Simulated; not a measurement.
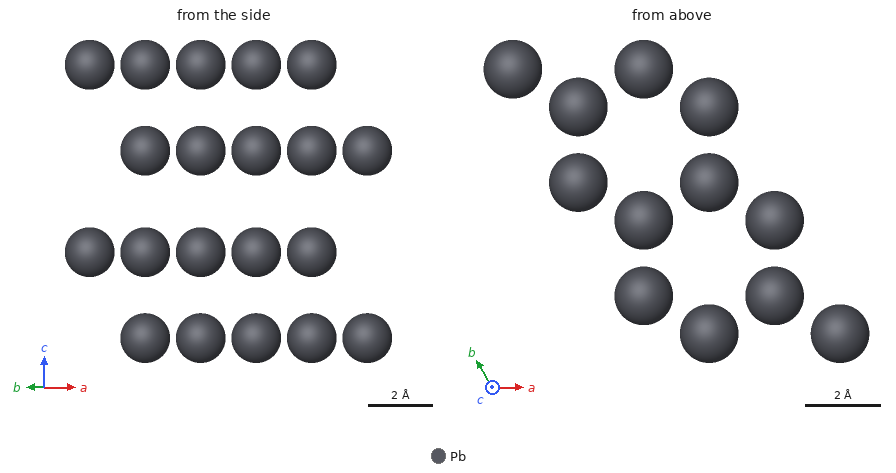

A spheres-only picture of a periodic slab, seen from the side and from above. The surface normal points up in side views; the vacuum is left out. 2×3 cells are drawn in the plane, with atoms at the edges repeated.

The cell holds 4 Pb. The slab was cut from bulk Pb (P6_3/mmc).

Q: What is the slab's thickness, atom centre to atom centre?

A: About 9 Å from the lowest to the highest atom.

Q: Give the sequence of planes from the top.

A: Four planes: Pb / Pb / Pb / Pb.

Q: Give the Miller indices of the face.

A: (0 0 1).

Electronic-structure method: DFT r2SCAN, scalar-relativistic, plane waves, PAW. Parameters: a 500 eV plane-wave basis, k-point mesh 12×12×1, Gaussian smearing of 0.1 eV, no spin polarisation.

Q: What is the work function on either side?

A: 3.92 eV on both faces.

The structure comes from a structure based on an entry of the Crystallography Open Database, from which, or from its relaxed cell, a slab was cut. The atoms were relaxed in a fixed cell with DFT r2SCAN, scalar-relativistic, plane waves, PAW.

The r2SCAN relaxation behind this (4 atoms in its input) took 4.7 min of wall time on one thread (processor not recorded). The program was a development build.
